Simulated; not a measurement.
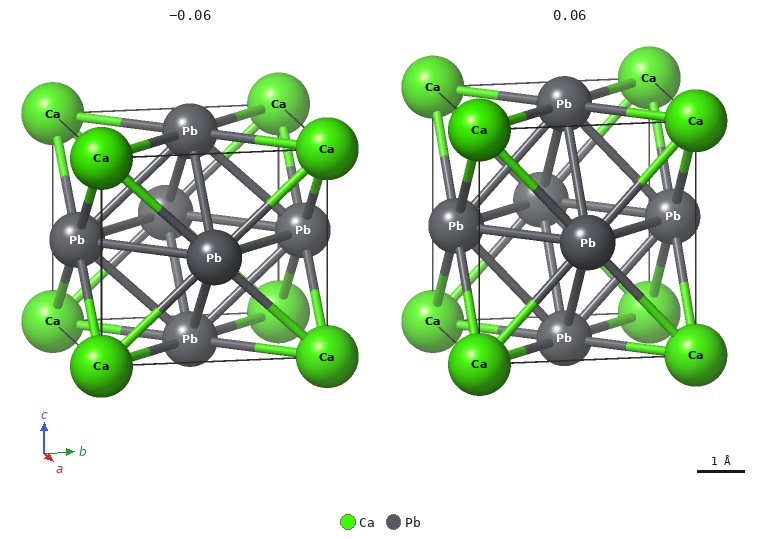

Solid CaPb3 (set up in Pm-3m), under uniaxial strain along c (a, b relaxed, atoms fixed by symmetry), with energies (extrapolated to zero smearing) counted from the relaxed crystal, which is the row at zero. The picture shows the first and the last member. A ball-and-stick model of the cell of the calculation, seen slightly off an axis.

Computed with an electronic-structure code: DFT PBEsol, scalar-relativistic, plane waves, PAW. Set-up: plane-wave cutoff 420 eV; k-point mesh 12 × 12 × 12; occupations gaussian; smearing width 0.1 eV; no spin polarisation; force threshold 0.008 eV/Å.

| strain | energy (meV/atom) | a (Å) | c (Å) |
| --- | --- | --- | --- |
| −0.06 | 14.50 | 4.976 | 4.570 |
| −0.04 | ? | ? | ? |
| −0.02 | 1.62 | 4.896 | 4.764 |
| 0.0 | 0.00 | 4.862 | 4.862 |
| 0.02 | 1.49 | 4.830 | 4.959 |
| 0.04 | 5.92 | 4.800 | 5.056 |
| 0.06 | 12.67 | 4.771 | 5.153 |

Question: Fill in the missing row.

Answer: A parabola through three neighbouring rows (−0.06, −0.02, 0.0) gives, with Lagrange weights, (0.3333)(14.50) + (1.0000)(1.62) + (−0.3333)(0.00) = 6.45 meV/atom. The calculation gives 6.53 meV/atom (a = 4.934 Å, c = 4.667 Å). The estimate is 0.08 meV/atom too low. From the first member to the last: Ca–Pb 3.519 → 3.373 Å, Pb–Pb 3.519 → 3.373 Å, Pb–Pb 3.378 → 3.511 Å.

The whole series:

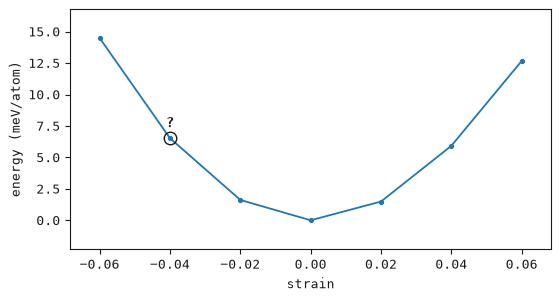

Each member starts from this one structure; whether another phase lies lower wasn't checked.

Wall-clock times with 4 atoms in the input, where recorded: PBEsol single point, 14 s on one thread of Arm Neoverse V2; PBEsol cell relaxation (6 runs), 2.3 to 2.5 min each on one thread of Arm Neoverse V1. Launch command: `dft run input.yaml --threads 1 --pin off --max-ram 2560MiB --backend cpu --events-out ev --progress --plain --runs-dir out`. This isn't a like-for-like benchmark. The hosts were shared, and the program was a development build.
